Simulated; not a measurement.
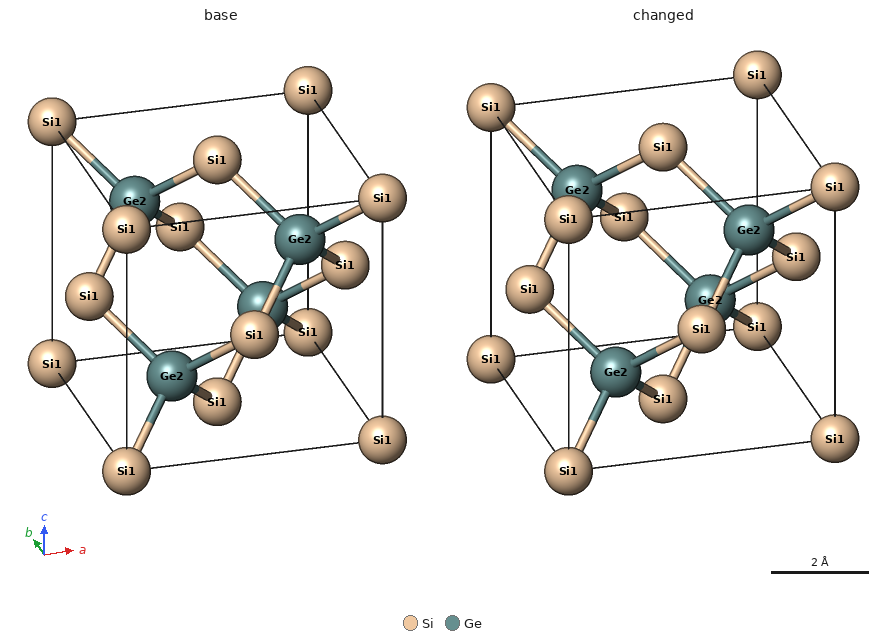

Left: a symmetric starting cell of SiGe. Right: the same structure after one change, at the same scale. The picture is a ball-and-stick view of the conventional cell (4 times the calculation's cell), seen from a free direction. Lengths and directions refer to the drawn axes.

These are results of DFT PBEsol, scalar-relativistic, plane waves, PAW, not measurements. Settings: plane-wave cutoff 420 eV; k-point mesh 12 × 12 × 12; occupations gaussian; smearing width 0.05 eV; no spin polarisation.

What was changed?

All lengths are scaled by +4.1 % (volume +12.7 %), the atoms keeping their fractional coordinates. No relaxation follows. The starting cell wasn't computed here and needn't be at equilibrium, so the pressure needn't be due to the change alone.

What does the change do?

Among the bonded contacts that change: Ge–Si 2.400 → 2.498 Å. The space group stays F-43m (No. 216). The pressure is −7.4 GPa (not all of it need come from the change, since the unchanged cell can be under pressure at this level too). All forces vanish by symmetry.

Run time: the PBEsol single point behind this (2 atoms in its input) took 10 s (wall time) on one thread (processor not recorded). The command was `dft run input.yaml --threads 1 --pin off --max-ram 1331MiB --backend cpu --events-out ev --progress --plain --runs-dir out`. The program was a development build.
